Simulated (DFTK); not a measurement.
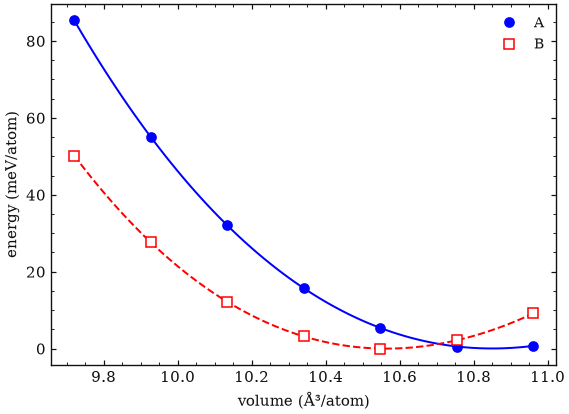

The figure compares two calculations of the energy against volume, each curve from its own zero. The first is for SiC, space group P6_3mc (No. 186).

The cell holds 4 atoms.

Method: plane-wave DFT, no spin polarisation; energies at scaled volumes of the given cell, shape and fractions fixed, counted from the fit's minimum, third-order Birch-Murnaghan fit (DFTK 0.8.2). Level: RPBE.

```tsv
setting	value
k mesh	6×6×3
occupations	Fermi–Dirac
smearing width	0.05 eV
potentials	dojo.nc.sr.pbe.v0_4_1.standard
wave cutoff	1116 eV
```

In the second, the level changes from RPBE to BLYP.

Q: Which of A and B is the second calculation, and what did the change do?

A: A. The equilibrium volume rises from 10.56 to 10.85 Å³/atom (+2.7 %) and the bulk modulus falls from 208 to 194 GPa (−6.7 %).

For both, limits of the calculation: the atomic fractions, and in a volume scan the shape, are frozen while scaling, which makes layered, chain and framework solids too stiff.

V0 and the bulk modulus come from third-order Birch–Murnaghan fits.

Wall time of the runs with 4 atoms in the input: RPBE equation of state, 8.1 min; BLYP equation of state, 8.4 min. They ran on one thread of Intel Xeon Platinum 8488C (Sapphire Rapids). Launch command: `julia --threads=1 run.jl`. The times give a sense of scale, and aren't a controlled comparison. The hosts were shared with other jobs, which can slow a run.
